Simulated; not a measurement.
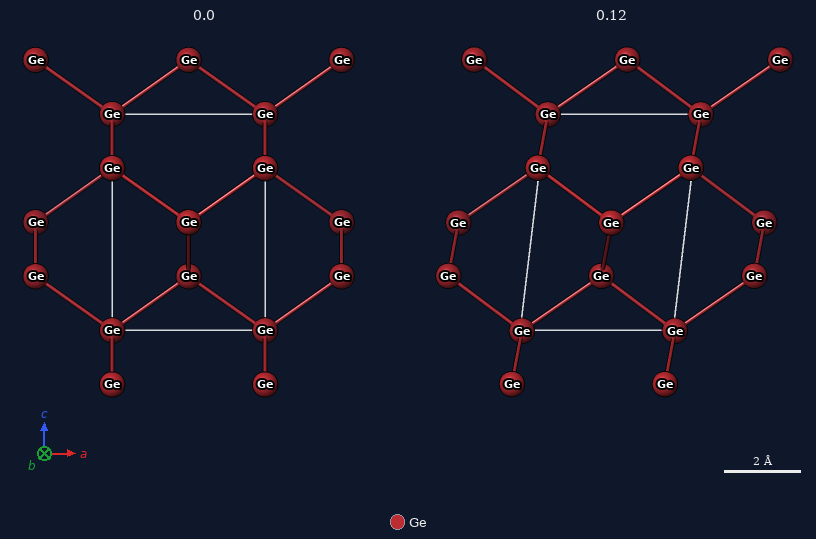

Solid Ge (set up in Fd-3m), under shear of c along a (cell held, atoms relaxed), with energies (extrapolated to zero smearing) counted from the relaxed crystal, which is the row at zero; the cubic crystal is set up in a tetragonal cell with a = a(cubic)/√2 and c = a(cubic). The picture shows the first and the last member. A ball-and-stick model of the cell of the calculation, seen along the b axis.

Computed with an electronic-structure code: DFT PBE, scalar-relativistic, plane waves, PAW. Settings: plane-wave cutoff 420 eV; k-point mesh 14 × 14 × 10; occupations gaussian; smearing width 0.1 eV; no spin polarisation; atoms relaxed in a fixed cell; force threshold 0.008 eV/Å.

```json
{"strain": "0.0", "energy (meV/atom)": "0.00", "a (Å)": "4.073", "c (Å)": "5.760"}
{"strain": "0.02", "energy (meV/atom)": "1.63", "a (Å)": "4.073", "c (Å)": "5.761"}
{"strain": "0.04", "energy (meV/atom)": "6.47", "a (Å)": "4.073", "c (Å)": "5.764"}
{"strain": "0.06", "energy (meV/atom)": "14.44", "a (Å)": "4.073", "c (Å)": "5.770"}
{"strain": "0.08", "energy (meV/atom)": "?", "a (Å)": "?", "c (Å)": "?"}
{"strain": "0.12", "energy (meV/atom)": "55.93", "a (Å)": "4.073", "c (Å)": "5.801"}
```

One row is withheld. What does the calculation give there?

A parabola through three neighbouring rows (0.04, 0.06, 0.12) gives, with Lagrange weights, (−0.5000)(6.47) + (1.3333)(14.44) + (0.1667)(55.93) = 25.34 meV/atom. The calculation gives 25.47 meV/atom (a = 4.073 Å, c = 5.778 Å). The estimate is 0.13 meV/atom too low. From the first member to the last: Ge–Ge 2.494 → 2.572 Å, Ge–Ge 2.494 → 2.440 Å.

The whole series:

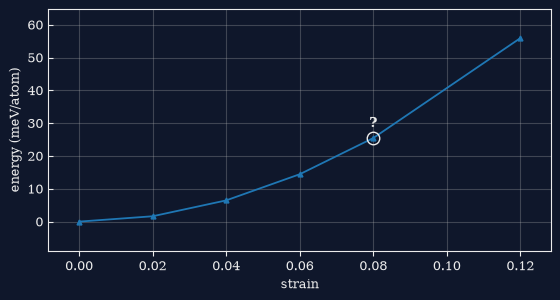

Wall times with 4 atoms in the input, where recorded: PBE single point, 26 s on one thread of AMD EPYC 7R43 (Zen 3); PBE relaxation (5 runs), 1.9 to 2 min each on one thread of Intel Xeon 6975P-C (Granite Rapids). Launch command: `dft run input.yaml --threads 1 --pin off --max-ram 2560MiB --backend cpu --events-out ev --progress --plain --runs-dir out`. The times give a sense of scale, and aren't a controlled comparison. The hosts were shared, so the times are rough. The program was a development build.
